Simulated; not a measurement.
# ZnO: what the fields show

Input

```
crystal:
  lattice:
    - [3.249308, 0.0, 0.0]
    - [-1.624654, 2.8139832727, 0.0]
    - [0.0, 0.0, 5.205709]
  atoms:
    - { symbol: Zn, position: [0.6666666667, 0.3333333333, 0.0] }
    - { symbol: Zn, position: [0.3333333333, 0.6666666667, 0.5] }
    - { symbol: O, position: [0.3333333333, 0.6666666667, 0.87901] }
    - { symbol: O, position: [0.6666666667, 0.3333333333, 0.37901] }
hamiltonian:
  xc: pbe
  pseudopotentials: { kind: paw }
kpoints:
  mp_grid: { grid: [9, 9, 5] }
scf:
  occupations: { method: gaussian, width: 0.014 }
output:
  forces: true
  stress: true
  eigenvalues: true
  write_density: true
  write_potential: true
  elf: true
  volumetric_format: npy
```

Command:

```sh
dft run input.yaml --threads 2 --pin off --max-ram 5632MiB --backend cpu --events-out ev --progress --plain --runs-dir out
```

Below, planes, directions and counts refer to the conventional cell (a = 3.25 Å, b = 3.25 Å, c = 5.21 Å, α = 90.00°, β = 90.00°, γ = 120.00°).

Space group P6₃mc; computed pressure about 5 GPa in this cell.

These are results of Kohn-Sham DFT of a periodic cell, PBE, built-in PAW, not measurements.

The density is the valence pseudo-density of a PAW calculation; it isn't the true density close to the nuclei.

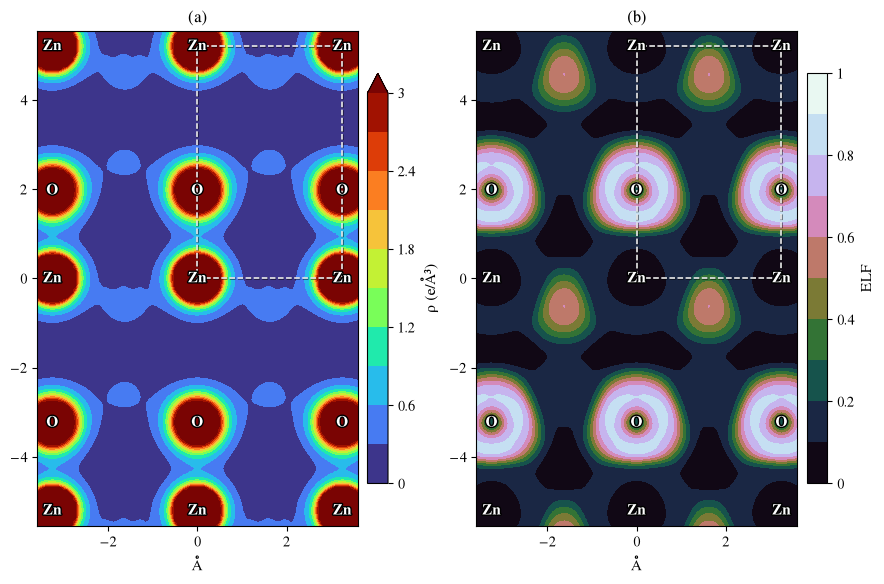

Figure 1. (a) valence charge density (pseudo); (b) electron localisation function on the (100) plane of the conventional cell.

Read the bonding off the picture.

Answer.
- The section cuts through Zn and O sites.
- Atoms just off the plane (Zn, 0.9 Å away and O, 0.9 Å away) can leave unmarked features too.
- Zn–O (1.97 Å): ρ at the midpoint is about 0.61 e/Å³; the ELF peaks at about 0.85 in the valence shell of O, 0.6 Å from its nucleus, and is about 0.25 at the midpoint: no localised pair shows between them.
- Between the atoms the lowest density in this plane is 0.04 e/Å³.

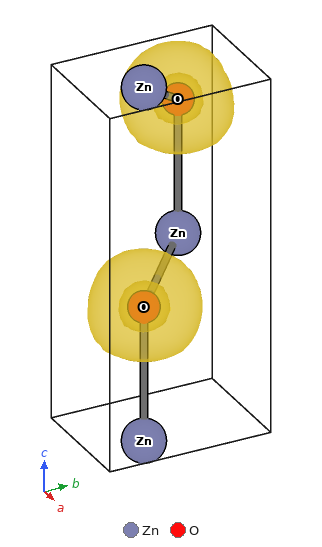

Figure 2. Isosurface of the electron localisation function at 0.7 (yellow), seen slightly off an axis. Only the valence region is drawn (cores and ρ < 0.01 e/Å³ removed). Sticks mark near contacts.

Describe the localisation domains.

Answer. The ELF exceeds this value in two regions wrapped around O (the valence shell of each), counted in one cell of 4 atoms. Any copies at cell faces, edges or corners count once.

Does the calculation give a band gap?

Answer. It is gapped, with a Kohn–Sham gap of 0.80 eV at the computed k-points (the band edges may lie off the mesh, which would make the gap smaller).

Run time: the PBE single point behind this (4 atoms in its input) took 6.1 s on 2 threads of Intel Xeon at 2.5 GHz (Skylake/Cascade Lake), with a peak memory of 0.38 GiB. The host was shared, so the time is rough. The program was a development build.
